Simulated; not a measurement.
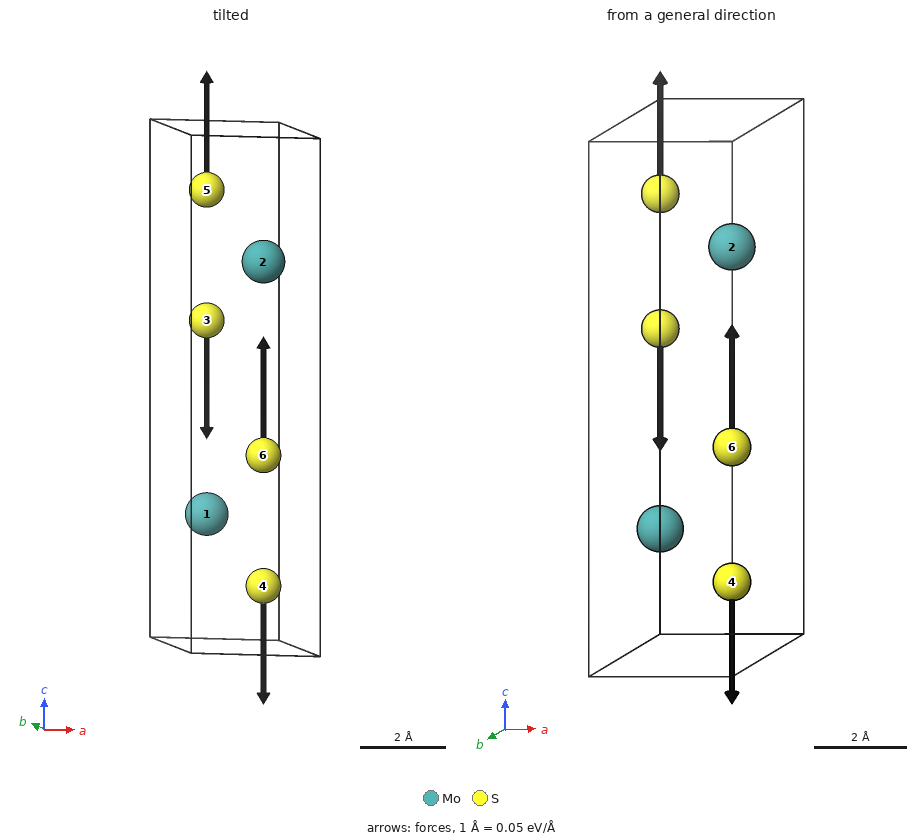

A spheres-only rendering, viewed slightly off an axis and from a general direction. The edges of the simulation cell are marked. The arrows are the computed forces on the atoms.

System: MoS$_{2}$. Method used: DFT, PBE, plane waves, PAW. It ran with wavefunction cutoff 420 eV, k-points on a 12×12×2 grid, Fermi-Dirac smearing of 0.02 eV, no spin polarisation.

Question: Has this structure been optimised to equilibrium?

Answer: No. The atoms still feel forces of up to about 0.12 eV/Å, above a usual threshold of 0.01 to 0.03 eV/Å.

Question: Name the atom under the greatest force.

Answer: All S atoms, about 0.12 eV/Å.

It derives from a structure based on an entry of the Crystallography Open Database. The cell was then strained or its atoms displaced on purpose. It was run through an electronic-structure code as a DFT input.

Timing: the PBE single point behind this (6 atoms in its input) took 2.3 s on 4 threads of Arm Neoverse V1, with a peak memory of 0.45 GiB. The host was shared with other jobs. The program was a development build.
